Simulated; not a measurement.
Read the following structure.

```
Y Ni
1.0
     4.88300    0.00000    0.00000
    -2.44150    4.22880    0.00000
     0.00000    0.00000    3.96700
Y Ni
1 5
Direct
  0.00000 0.00000 0.00000
  0.33333 0.66667 0.00000
  0.66667 0.33333 0.00000
  0.50000 0.00000 0.50000
  0.50000 0.50000 0.50000
  0.00000 0.50000 0.50000
```

**What crystal do these data define?**

The compound is YNi5. Space group P6/mmm (No. 191), lattice primitive hexagonal. Type of structure: CaCu₅ type. The cell has 6 atoms, namely 1 Y, 5 Ni. Each Y atom is coordinated by 18 Ni at 2.82 to 3.15 Å. The bonds build a three-dimensional framework.

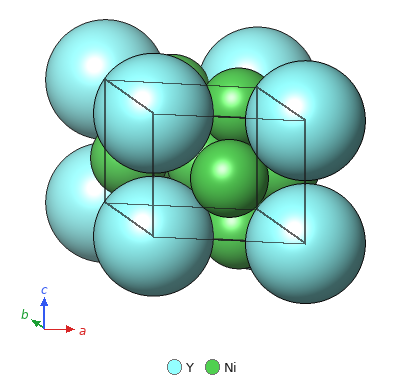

A space-filling picture of a crystal structure, seen slightly off an axis. The conventional unit cell is drawn as a box. Colours: yttrium teal, nickel green.

Its origin is a structure as deposited in the Crystallography Open Database. Earlier steps of the study may have refined or changed the cell and positions. It was run through an electronic-structure code as a DFT input.

At this level of theory the cell isn't at rest (stretched, at -7 GPa), so its distances can differ from those at equilibrium, the more so the softer the solid.

Cost: the PBEsol single point behind this (6 atoms in its input) took 1.9 min (wall time) on one thread of Arm Neoverse V1, with a peak memory of 0.93 GiB. Launch command: `dft run input.yaml --threads 1 --pin off --max-ram 2560MiB --backend cpu --events-out ev --progress --plain --runs-dir out`. The host was shared, so the time is rough. The program was a development build.
